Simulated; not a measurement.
Single-point calculation, with input and output: RbNbO₃

The run: single-point calculation of RbNbO₃ (5 atoms in the cell). Method and program: DFT LDA, scalar-relativistic, plane waves, PAW, no spin polarisation.

The structure derives from an entry of the Crystallography Open Database. Figures and captions count atoms from 1; the log counts them from 0 in places.

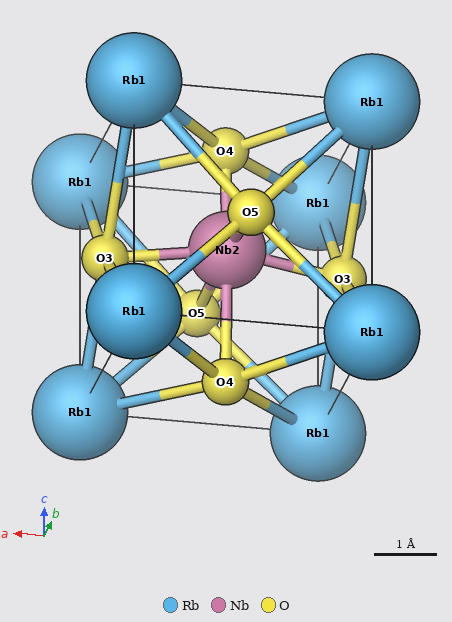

*The structure as given in the input (ball-and-stick view of the cell of the calculation, seen at an oblique angle; atoms are numbered from 1 in the order of the input).*

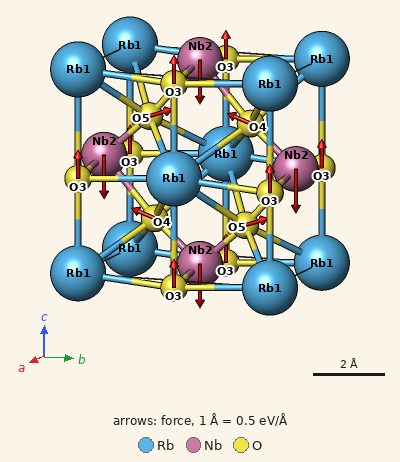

*Forces on the atoms as red arrows (ball-and-stick view of the cell 2 times as large as that of the calculation, set on its symmetry axes, seen slightly off an axis; atoms are numbered from 1 in the order of the input); the smallest are left out.*

The largest act on Nb2 (0.65 eV/Å); O3 (0.42 eV/Å); O4, O5 (0.38 eV/Å). The geometry is not a stationary point of this energy.

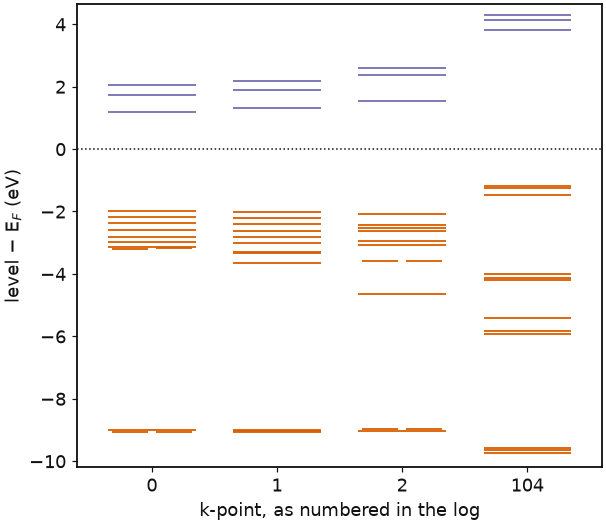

*Kohn–Sham levels near the Fermi level (dotted) at the few k-points that the log prints; levels within 0.02 eV of each other stand side by side.*

Among these points the highest filled and lowest empty levels are 2.37 eV apart, which is the gap on the mesh.

The input and output of the run follow.

Input
```yaml
crystal:
  lattice:
    - [3.99152, 0.0, 0.0]
    - [0.0, 2.91115, 2.93197]
    - [0.0, -2.91115, 2.93197]
  atoms:
    - { symbol: Rb, position: [0.0, 0.0, 0.0] }
    - { symbol: Nb, position: [0.5, 0.5206, 0.5206] }
    - { symbol: O, position: [0.0, 0.4644, 0.4644] }
    - { symbol: O, position: [0.5, 0.4906, 0.9632] }
    - { symbol: O, position: [0.5, 0.9632, 0.4906] }
basis:
  ecutwfc: 420
kpoints:
  mp_grid: { grid: [8, 8, 8] }
hamiltonian:
  xc: lda
scf:
  occupations: { method: gaussian, width: 0.05 }
output:
  forces: true
  stress: true
  eigenvalues: true
```

Command:
```bash
dft run input.yaml --threads 1 --pin off --max-ram 1228MiB --backend cpu --events-out ev --progress --plain --runs-dir out
```

Log
```
Engine: dft, aarch64-unknown-linux-gnu
Pseudopotentials: kind: paw
Pseudopotential: Rb, paw, valence charge 9, recommended cutoff 420 eV (normal), Rb.paw
Pseudopotential: Nb, paw, valence charge 13, recommended cutoff 420 eV (normal), Nb.paw
Pseudopotential: O, paw, valence charge 6, recommended cutoff 420 eV (normal), O.paw
Functional definition: SPW92
  exchange = slater_x
  correlation = pw_c
Crystal: 5 atoms, lattice volume = 68.138 Å³
Basis set: ecut = 420 eV, 1341 PW (Γ)
Bands: 25, of which v1, the nominal top of the filled ones, is band 20 counted from 1 (19 counted from 0)
Symmetry: 4 space group operations
Space group: Amm2 (ITA 38), of the structure as read, at distance tolerance 4.1e-5 Å
k-points: 105 of 512 (time reversal used)
Non-local potential: Rb, projectors of the file, l = 0: 3, l = 1: 2, l = 2: 2
Non-local potential: Nb, projectors of the file, l = 0: 3, l = 1: 2, l = 2: 2, l = 3: 1
Non-local potential: O, projectors of the file, l = 0: 2, l = 1: 2, l = 2: 1
PAW form: soft (Blöchl's): semilocal exchange-correlation on the pseudo side does not see the compensation charge
PAW frozen core: Rb, regenerated for the run's functional, and the local potential with it (the file was generated under x = pbe(κ = 0.804, μ = 0.2195149727645171), c = pbe(β = 0.06672455060314922))
PAW frozen core: Nb, regenerated for the run's functional, and the local potential with it (the file was generated under x = pbe(κ = 0.804, μ = 0.2195149727645171), c = pbe(β = 0.06672455060314922))
PAW frozen core: O, regenerated for the run's functional, and the local potential with it (the file was generated under x = pbe(κ = 0.804, μ = 0.2195149727645171), c = pbe(β = 0.06672455060314922))
PAW one-centre angular grid: Rb, 110 points (default); XC on 64 Gauss nodes
PAW one-centre angular grid: Nb, 590 points (default); XC on 64 Gauss nodes
PAW one-centre angular grid: O, 110 points (default); XC on 64 Gauss nodes
Initial density: superposition of atomic densities (neutral atoms: chi_scale 0, normalization atom), corrected by the library's trained network
Initial wavefunctions: pseudopotential atomic-orbital guess
Functional: x = slater, c = lda
SCF iter   1: F=—  HF=-9284.439146 eV  |F-HF|=—  |Δ(HF+E_count)|=         —  Δρ=1.84e-2  dr2=2.16e-1  ethr=1.77e-3  ⟨swp⟩=6.1  Hψ=13142  notcnv=0
preconditioner: auto → Resta (q_TF=auto, 2.497 Å⁻¹)  ε∞=5.1  [insulator: Δε(μ)=2.136 eV  Ē_g=12.638 eV  σ=0.050 eV  W_gap=1.00  n_scr=18 (ndim 8)  ℏωp=25.4 eV  f_vac=0.008  D(μ)=0.00/eV (n_scr^D=0)  ε∞_Penn≈5.1]
SCF iter   2: F=—  HF=-9284.399769 eV  |F-HF|=—  |Δ(HF+E_count)|=   3.94e-2  Δρ=6.09e-3  dr2=2.67e-2  ethr=5.39e-4  ⟨swp⟩=2.0  Hψ=3912  notcnv=0  defer=105
SCF iter   3: F=—  HF=-9284.394179 eV  |F-HF|=—  |Δ(HF+E_count)|=   5.59e-3  Δρ=1.52e-3  dr2=1.50e-3  ethr=6.69e-5  ⟨swp⟩=2.4  Hψ=3644  notcnv=0  defer=105
SCF iter   4: F=—  HF=-9284.393885 eV  |F-HF|=—  |Δ(HF+E_count)|=   2.94e-4  Δρ=2.06e-4  dr2=1.45e-5  ethr=3.76e-6  ⟨swp⟩=2.3  Hψ=3299  notcnv=0
automatic band count: iteration 4 solves 24 bands in place of 25: the levels show a gap, and the empty bands left out lie too high to hold charge; the band table lists the bands solved (type scf.n_extra_bands for more)
SCF iter   5: F=—  HF=-9284.393889 eV  |F-HF|=—  |Δ(HF+E_count)|=   3.41e-6  Δρ=3.51e-5  dr2=5.91e-7  ethr=3.63e-8  ⟨swp⟩=2.1  Hψ=4138  notcnv=0
SCF iter   6: F=-9284.393889 eV  HF=-9284.393889 eV  |F-HF|=6.25e-9  |Δ(HF+E_count)|=   9.93e-8  Δρ=8.21e-6  dr2=3.72e-8  ethr=2.50e-10  ⟨swp⟩=6.2  Hψ=11880  notcnv=0
SCF 1 converged in 6 iterations: F = -9284.393889 eV  dr2 = 3.72e-8
  greatest PAW one-centre occupation: 0.997 electrons in one spin orbital (limit 2), on the Nb atom at site 1 (counted from 0), in its partial waves of l = 0
SCF converged after 6 iterations
Free energy (F): -9284.393889 eV
Harris-Foulkes:  -9284.393889 eV  (|F-HF|=6.25e-9)
Internal energy: -9284.393889 eV  (E = F + TS)
E sigma→0 (E₀):  -9284.393889 eV
Fermi energy:    9.237814 eV
--- Per-component energies (eV) ---
  E_band       = -201.090098
  E_kinetic    = 1110.653015
  E_local      = -2447.541961  (includes V_loc(G=0)·N_el)
  E_nonlocal   = 446.924292
  E_hartree    = 788.969004
  E_xc         = -522.195060
  E_vxc        = -630.214016  (∫ρ·V_xc dr)
  E_paw        = -5928.190568  (= ΣΔE_a)
  E_vpaw       = -258.859819  (= ΣTr[D̂ρ^β])
  E_aug_tail   = 0.007497  (compensation charges beyond the density's cutoff)
  E_ewald      = -2734.007827
  E_core_change = 0.987718  (= ΣΔE_core)
  E_smearing   = -0.000000  (= −TS)
  E_closure    = -0.000000  (closes the sum)
  Σ components = -9284.393889   (vs F -9284.393889, Δ=0.00e0)
--- Forces (eV/Å), atoms counted from 1 ---
  atom   1  Rb     0.00000000     0.00000000    -0.02733147
  atom   2  Nb     0.00000000     0.00000000    -0.64648338
  atom   3  O      0.00000000     0.00000000     0.42283914
  atom   4  O      0.00000000    -0.36168819     0.12549826
  atom   5  O      0.00000000     0.36168819     0.12549826
  max |Σ_I F_I| component: 2.08e-5 eV/Å
--- Stress (GPa, compression-positive) ---
       -7.583947       0.000000       0.000000
        0.000000      -1.897856       0.000000
        0.000000       0.000000      -2.703007
  P = ⅓ Tr σ = -4.0616 GPa (-40.616 kbar)
--- Band table (eV; the first three rows and the last of 105) ---
  k-point 0: bands = ["-46.3042", "-22.6498", "-22.5885", "-22.4074", "-15.5454", "-8.4499", "-8.0789", "-7.9927", "0.1642", "0.1723", "0.2292", "6.0318", "6.0511", "6.1114", "6.2714", "6.4352", "6.6396", "6.8621", "7.0623", "7.2626", "10.4219", "10.9711", "11.3018", "13.9314"]
  k-point 1: bands = ["-46.3040", "-22.6570", "-22.5941", "-22.4069", "-15.5368", "-8.4298", "-8.0404", "-7.9654", "0.1758", "0.2000", "0.2413", "5.5799", "5.9066", "5.9490", "6.2268", "6.4134", "6.6209", "6.8431", "7.0259", "7.2172", "10.5656", "11.1172", "11.4215", "13.9589"]
  k-point 2: bands = ["-46.3036", "-22.6794", "-22.6022", "-22.4057", "-15.5159", "-8.4339", "-8.0072", "-7.7741", "0.1973", "0.2708", "0.2762", "4.5837", "5.6583", "5.6588", "6.1671", "6.3057", "6.6091", "6.6980", "6.8095", "7.1666", "10.7804", "11.6168", "11.8340", "13.9728"]
  k-point 104: bands = ["-46.2996", "-22.7281", "-22.6665", "-22.5266", "-15.4188", "-7.3998", "-7.3953", "-7.2021", "-0.5031", "-0.4005", "-0.3526", "3.2997", "3.4226", "3.8272", "5.0287", "5.1009", "5.2339", "7.7688", "7.9845", "8.0538", "13.0469", "13.3845", "13.5254", "16.2871"]
```

Summary

| quantity | value |
| --- | --- |
| outcome | converged |
| space group (tolerance 0.01 Å) | Amm2 (38) |
| electrons treated | 40 |
| free energy | −9284.3939 eV |
| Fermi energy | 9.238 eV |
| gap on the k-point mesh | 2.37 eV |
| pressure | −4.06 GPa |
| largest force (length of the vector) | 0.646 eV/Å |
| hardware | 1 thread of an Arm (aarch64) CPU, shared host |
| wall time | 18 s |
| peak memory | 0.44 GiB |
